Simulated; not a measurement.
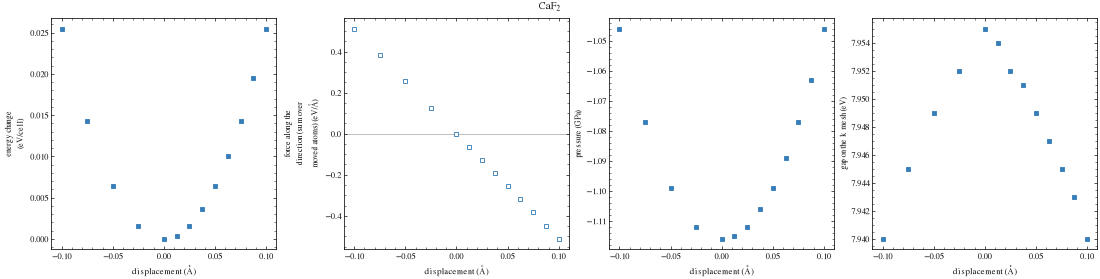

How it was computed, with an electronic-structure code: one atom of a crystal moved along a line, all else fixed, by plane-wave density functional theory with PAW datasets, free energies less that of the undisturbed cell, pressure positive in compression; scalar-relativistic. Level: r2SCAN, no spin polarisation.

wave cutoff 500 eV; k mesh 4×4×4; occupations Gaussian; smearing width 0.05 eV; k shift (0, 0, 0) (mesh steps); start as given; moved atom 5; direction (0, 0, 1) (Cartesian unit vector).

Starting cell:
```xyz
12
Lattice="5.4625 0.0000 0.0000 0.0000 -5.4625 0.0000 0.0000 0.0000 -5.4625" Properties=species:S:1:pos:R:3 pbc="T T T"
Ca    0.0000   -2.7313   -2.7313
Ca    2.7313    0.0000   -2.7313
Ca    2.7313   -2.7313    0.0000
Ca    0.0000    0.0000    0.0000
F     1.3656   -1.3656   -1.3656
F     4.0969   -4.0969   -1.3656
F     4.0969   -1.3656   -4.0969
F     1.3656   -4.0969   -4.0969
F     4.0969   -4.0969   -4.0969
F     1.3656   -1.3656   -4.0969
F     1.3656   -4.0969   -1.3656
F     4.0969   -1.3656   -1.3656
```

Figure. Energy change, force along the direction (sum over moved atoms), pressure and gap on the k mesh against displacement for CaF₂, space group Fm-3m (No. 225).

The points at displacement −0.075, −0.025, 0.05 and 0.1 follow from computed ones by symmetry.

The energy change is 0.0255 eV/cell at displacement −0.1000 Å and 0.0255 eV/cell at 0.1000 Å; the lowest computed point is at displacement 0.0000 Å (0.0000 eV/cell). The force along the direction (sum over moved atoms) falls from 0.51 eV/Å at displacement −0.1000 Å to −0.51 eV/Å at 0.1000 Å, and changes sign near 0.000 Å. The pressure goes from −1.046 GPa at displacement −0.1000 Å to −1.046 GPa at 0.1000 Å, not monotonically, with a low of −1.116 GPa at 0.0000 Å. The gap on the k mesh stays open and runs from 7.940 eV at displacement −0.1000 Å to 7.940 eV at 0.1000 Å, with its largest value, 7.955 eV, at 0.0000 Å. The harmonic force constant k (E = k x²/2 near the start) is 5.08 eV/Å².

Caveats: reference crystal is not relaxed.

Run times: 9 of the runs behind this (r2SCAN single point; inputs of 12 atoms) needed 10 to 20 s of wall time each (median 20 s), on 2 threads of Arm Neoverse V1 or Arm Neoverse V2. Launch command: `dft run input.yaml --threads 2 --pin off --max-ram 5120MiB --backend cpu --events-out ev --progress --plain --runs-dir out`. The hosts were shared, and the program was a development build.
